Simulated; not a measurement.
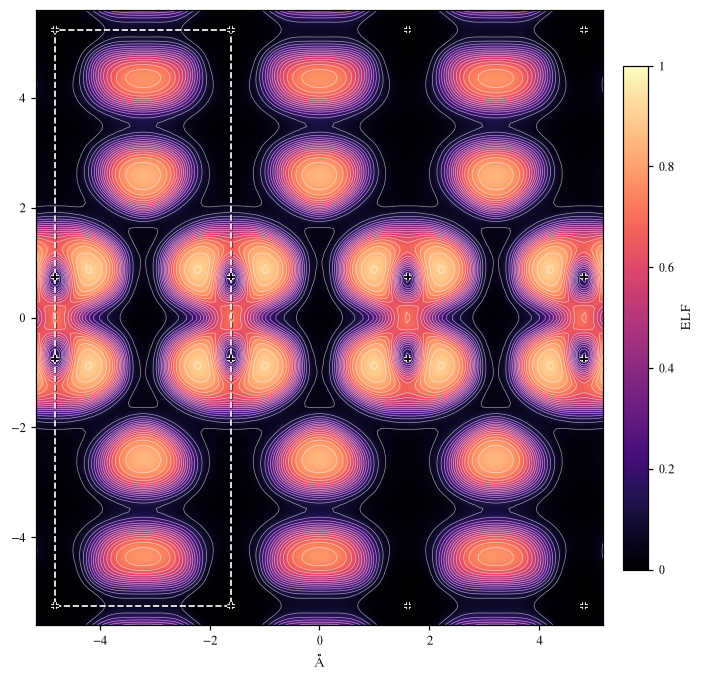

The ELF on a plane through atoms (crosses mark nuclei in the plane).

All numbers below come from Kohn-Sham DFT of a periodic cell, PBEsol, all-electron PAW datasets made for the crystal.

Candidates:
A. TiSi, a = 3.63 Å, b = 4.24 Å, c = 3.80 Å, α = 90.00°, β = 90.00°, γ = 90.00°. Space group Cmmm; a cell that goes back to a database of computed crystals (as listed there, or changed since), not necessarily the ambient phase; computed pressure about −4 GPa in this cell.
B. GaP, a = 5.45 Å, b = 5.45 Å, c = 5.45 Å, α = 90.00°, β = 90.00°, γ = 90.00°. Space group F-43m.
C. MgO$_{2}$, a = 3.21 Å, b = 3.21 Å, c = 10.48 Å, α = 90.00°, β = 90.00°, γ = 120.00°. Space group R-3m; a cell that goes back to a database of computed crystals (as listed there, or changed since), not necessarily the ambient phase; computed pressure about −5 GPa in this cell.

Which system is this?

Answer. Candidate C: MgO$_{2}$ on the (100) plane of the conventional cell, which holds Mg and O. O–O (1.49 Å): the ELF peaks at about 0.70 between the atoms.

Time and hardware: 3 timed runs behind this (inputs of 2 to 3 atoms) took 1.9 to 13 s of wall time each, on 1 to 2 threads of various Arm Neoverse and Intel Xeon processors. The hosts were shared with other jobs. The program was a development build.
